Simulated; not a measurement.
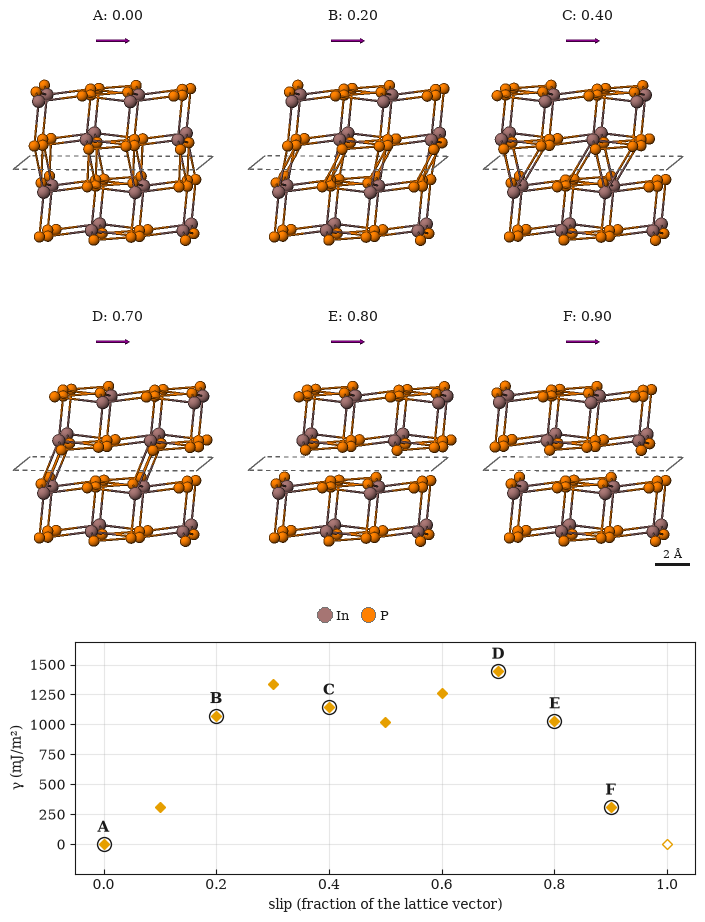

Energy scan for solid InP$_{3}$ (R-3m), in which the crystal above a cut along the (1 0 1) plane of the conventional cell (between a plane of P below and one of P above, 2.21 Å apart) is slid rigidly by fractions of an in-plane lattice vector 5.40 Å long (a generalised stacking fault). One cut stands in each cell, which starts 10.8 Å high; nothing is relaxed, and the dashed outline marks the cut, the arrow on top the direction of slip. The lettered frames are marked on the plot. Hollow markers are points alike by symmetry, not computed again. Style: ball-and-stick. Shown: the layers on both sides of the cut, from the side, nearly along the cut plane.

Method: DFT PBEsol, scalar-relativistic, plane waves, PAW. Set-up: plane-wave cutoff 420 eV; k-point mesh 7 × 7 × 4; occupations gaussian; smearing width 0.15 eV; no spin polarisation. Energies (free energies at the smearing named) are counted from the relaxed crystal.

Describe the profile.

The curve starts and ends at zero, since a full lattice vector restores the crystal. Its highest computed point is 1445 mJ/m² at slip 0.70. The local minimum at 0.50 (1024 mJ/m²) is a metastable fault on this line; the lower of the two humps that part it from the perfect crystal is 1341 mJ/m² high. The path isn't symmetric about half-way. Relaxation across the fault would lower the values.

The computed points:

```
slip (fraction of the lattice vector)  γ (mJ/m²)
                                 0.00          0
                                 0.10        312
                                 0.20       1074
                                 0.30       1341
                                 0.40       1145
                                 0.50       1024
                                 0.60       1266
                                 0.70       1445
                                 0.80       1030
                                 0.90        310
                                 1.00          0
```

Points that are alike by symmetry were computed once.

Time and hardware: 10 of the runs behind this (PBEsol single point; inputs of 16 atoms) needed 28 to 51 s of wall time each (median 39 s), on 2 threads of Intel Xeon 6975P-C (Granite Rapids). Launch command: `dft run input.yaml --threads 2 --pin off --max-ram 5120MiB --backend cpu --events-out ev --progress --plain --runs-dir out`. The hosts were shared with other jobs. The program was a development build.
